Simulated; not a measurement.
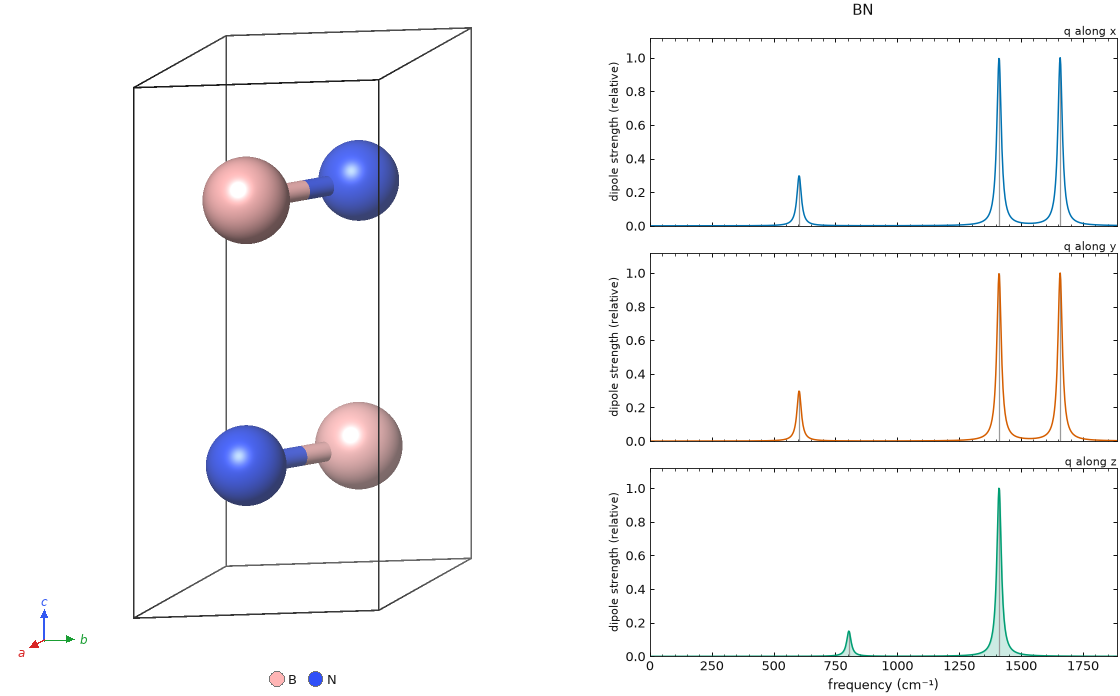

Plotted: polar optical modes, transverse and longitudinal, for each direction of approach to the zone centre for BN, space group P6_3/mmc (No. 194). Lines are broadened by Lorentzians of 22 cm⁻¹ full width; each panel is scaled to its strongest line. The conventional cell is drawn beside the plot.

The given structure:
```yaml
crystal:
  lattice:
    - [2.48016, 0.00000, 0.00000]
    - [-1.24008, 2.14788, 0.00000]
    - [0.00000, 0.00000, 5.45621]
  atoms:
    - { symbol: B, position: [0.33333, 0.66667, 0.25000] }
    - { symbol: B, position: [0.66667, 0.33333, 0.75000] }
    - { symbol: N, position: [0.33333, 0.66667, 0.75000] }
    - { symbol: N, position: [0.66667, 0.33333, 0.25000] }
```

Calculation: optical phonons of an insulator on the approach to the zone centre along x, y and z with the field of polar modes, imaginary frequencies are negative; plane waves with PAW datasets. Level: PBEsol, no spin polarisation.

wave cutoff 420 eV; k mesh 12×12×4; occupations fixed; pressure 15 GPa.

Q: Where do the polar lines stronger than 2 % of the strongest lie for each direction?

A: Along x the polar lines lie at 603.2, 1411.0, 1657.7 cm⁻¹; along y the polar lines lie at 603.2, 1411.0, 1657.7 cm⁻¹; along z the polar lines lie at 804.1, 1411.0 cm⁻¹.

The computed values:

```csv
at,frequency (cm⁻¹),degeneracy,dipole strength ((D/Å)²/amu)
x,114.0,2,0
x,275.2,1,0
x,603.2,1,16.8
x,776.2,1,0
x,1411.0,1,56
x,1417.2,2,0
x,1657.7,1,56
y,114.0,2,0
y,275.2,1,0
y,603.2,1,16.8
y,776.2,1,0
y,1411.0,1,56
y,1417.2,2,0
y,1657.7,1,56
z,114.0,2,0
z,275.2,1,0
z,776.2,1,0
z,804.1,1,16.8
z,1411.0,2,112
z,1417.2,2,0
```

Run time: the PBEsol phonon run behind this took 1.9 min of wall time on one thread of Arm Neoverse N1. The command was `dft run input.yaml --threads 1 --pin off --max-ram 1228MiB --backend cpu --events-out ev --progress --plain --runs-dir out`. The host was shared with other jobs. The program was a development build.
